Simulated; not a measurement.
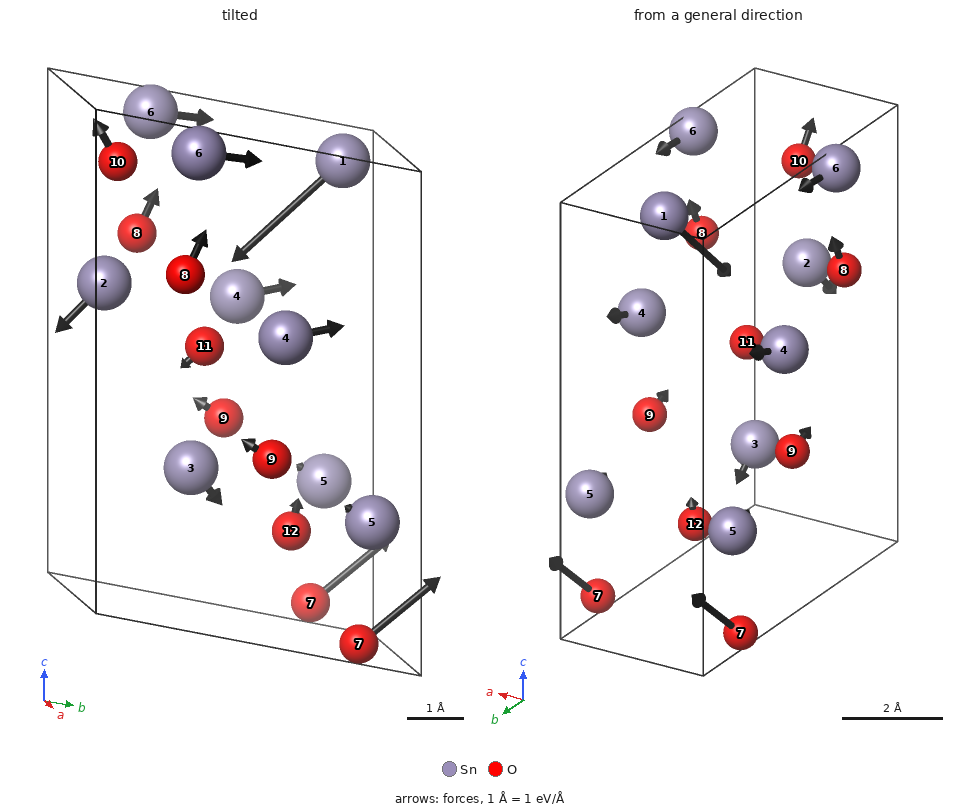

We look at a spheres-only model of the crystal slightly off an axis and from a general direction. The edges of the cell (the run's own, in a reduced setting) are marked. The arrows are the computed forces on the atoms.

System: SnO. Level of theory and settings: unnamed code, DFT PBE, scalar-relativistic, plane waves, PAW, a 420 eV plane-wave basis, k-points about 0.14 Å⁻¹ apart, Gaussian smearing of 0.15 eV, no spin polarisation.

Is the structure at a minimum of the energy?

Answer. No. The atoms still feel forces of up to about 2.2 eV/Å, far above a usual threshold of 0.01 to 0.03 eV/Å.

Which atom has the biggest force on it?

Answer. Sn1, about 2.2 eV/Å.

Provenance: a structure as deposited in the Crystallography Open Database. The cell was then strained or its atoms displaced on purpose. A calculation with the program used it as input.

Time and hardware: the PBE single point behind this (12 atoms in its input) took 2.3 min on 2 threads of AMD EPYC 7R43 (Zen 3), with a peak memory of 1.8 GiB. The host was shared with other jobs. The program was a development build.
